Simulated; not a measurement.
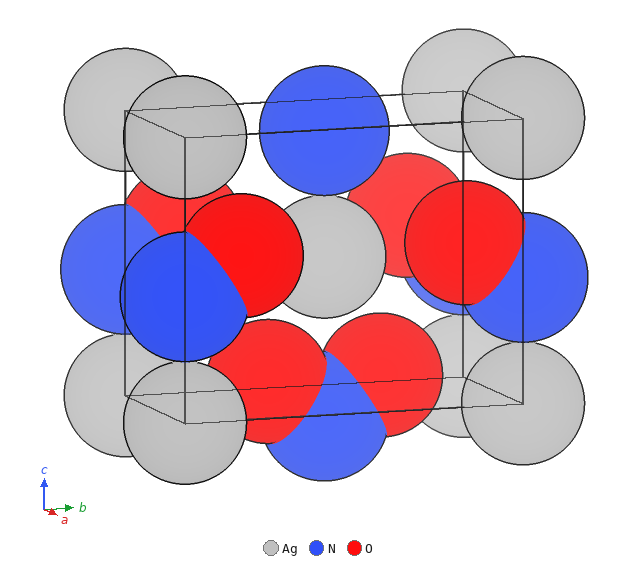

We look at a space-filling model of the crystal slightly off an axis. Thin lines show the conventional unit cell, with boundary atoms drawn in all their periodic places.

AgNO2, space group Imm2 (No. 44), a = 3.159 Å, b = 6.336 Å, c = 5.114 Å, α = 90.00°, β = 90.00°, γ = 90.00°. The starting point was a structure as deposited in the Crystallography Open Database. Earlier steps of the study may have refined or changed the cell and positions. It went into a calculation with the program.

This one geometry was computed with an electronic-structure code (DFT, plane waves, PAW) at six levels of theory: r2SCAN, LC-wPBE, r2SCAN0, PBE with spin-orbit coupling, LDA and dielectric-dependent PBE0 (fraction 1/eps_inf of PBE).

Which level gives the highest pressure at this volume, and what does that say about its equilibrium volume?

Highest: PBE with spin-orbit coupling (5.5 GPa), which points to the largest equilibrium volume. Lowest, with the smallest volume: LDA (-4.9 GPa). Levels within 0.5 GPa of each other can't be told apart.

How does the band gap change with the level of theory?

LDA: a gap of 1.01 eV, indirect; PBE with spin-orbit coupling: a gap of 1.11 eV, indirect; r2SCAN: a gap of 1.37 eV, indirect; dielectric-dependent PBE0 (fraction 1/eps_inf of PBE): a gap of 3.08 eV, indirect; r2SCAN0: a gap of 3.64 eV, indirect; LC-wPBE: a gap of 8.17 eV, indirect.

Collect the results in a table.

| level | cutoff (eV) | k-mesh of the run's cell | gap (eV) | pressure (GPa) |
| --- | --- | --- | --- | --- |
| r2SCAN | 500 | 10×10×10 | 1.37 | 1.3 |
| LC-wPBE | 420 | 6×6×6 | 8.17 | 0.1 |
| r2SCAN0 | 500 | 6×6×6 | 3.64 | -1.4 |
| PBE with spin-orbit coupling | 420 | 10×10×10 | 1.11 | 5.5 |
| LDA | 420 | 10×10×10 | 1.01 | -4.9 |
| dielectric-dependent PBE0 (fraction 1/eps_inf of PBE) | 420 | 6×6×6 | 3.08 | 1.8 |

Gaps are taken on the k-mesh, the band path or extra points of each run.

Time and hardware: 6 timed runs behind this (inputs of 4 atoms) needed 21 s to 7.7 min of wall time each (median 2.6 min), on 2 threads (processor not recorded). Among them: LDA single point, 21 s; r2SCAN single point, 47 s; LC-wPBE single point, 3.4 min; r2SCAN0 single point, 7.7 min. Launch command: `dft run input.yaml --threads 2 --pin off --max-ram 2211MiB --backend cpu --events-out ev --progress --plain --runs-dir out`. This isn't a like-for-like benchmark. The program was a development build.
